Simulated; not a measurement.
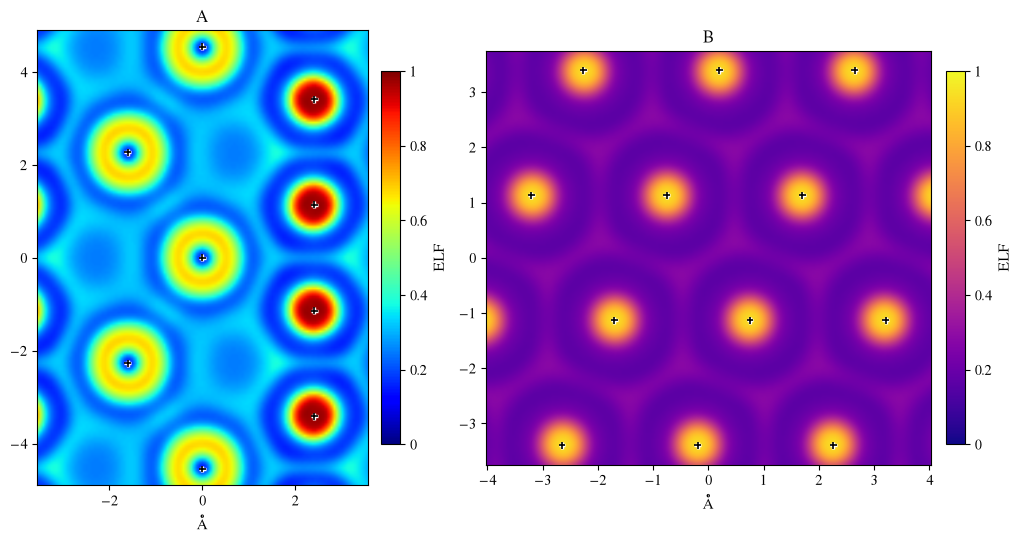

The electron localisation function of 2 systems, each on a plane through atoms (crosses mark nuclei in the plane).

Theory: DFT PBEsol, scalar-relativistic, plane waves, PAW.

System 1: Cu, the (001) plane of the calculation cell. Space group I4/mmm; a cell that goes back to a database of computed crystals (as listed there, or changed since), not necessarily the ambient phase; computed without spin polarisation.

```
Cu
1.0
    -1.44509   -1.44509   -1.36001
    -1.44509   -1.44509    1.36001
    -8.67055    8.67055    0.00000
Cu
6
Direct
  0.50000 0.50000 0.16667
  0.00000 0.00000 0.00000
  0.50000 0.50000 0.50000
  0.00000 0.00000 0.33333
  0.50000 0.50000 0.83333
  0.00000 0.00000 0.66667
```

System 2: Co2Ru, the (110) plane of the conventional cell. Space group Fd-3m; spin-polarised.

**Which map belongs to which system?**

Panel A is system 2, Co2Ru: the plane holds Ru and Co. Co–Co (2.27 Å): the ELF is about 0.25 at the midpoint (no shared electron pair shows on this line). Panel B is system 1, Cu: the plane holds Cu. Cu–Cu (2.45 Å): the ELF is about 0.20 at the midpoint: no localised pair shows between them.

Wall-clock times with 6 atoms in the input: PBEsol cell relaxation, 71 s; PBEsol single point, 72 s. They ran on 2 threads of Intel Xeon Platinum 8259CL (Skylake/Cascade Lake). This isn't a like-for-like benchmark. The hosts were shared, and the program was a development build.
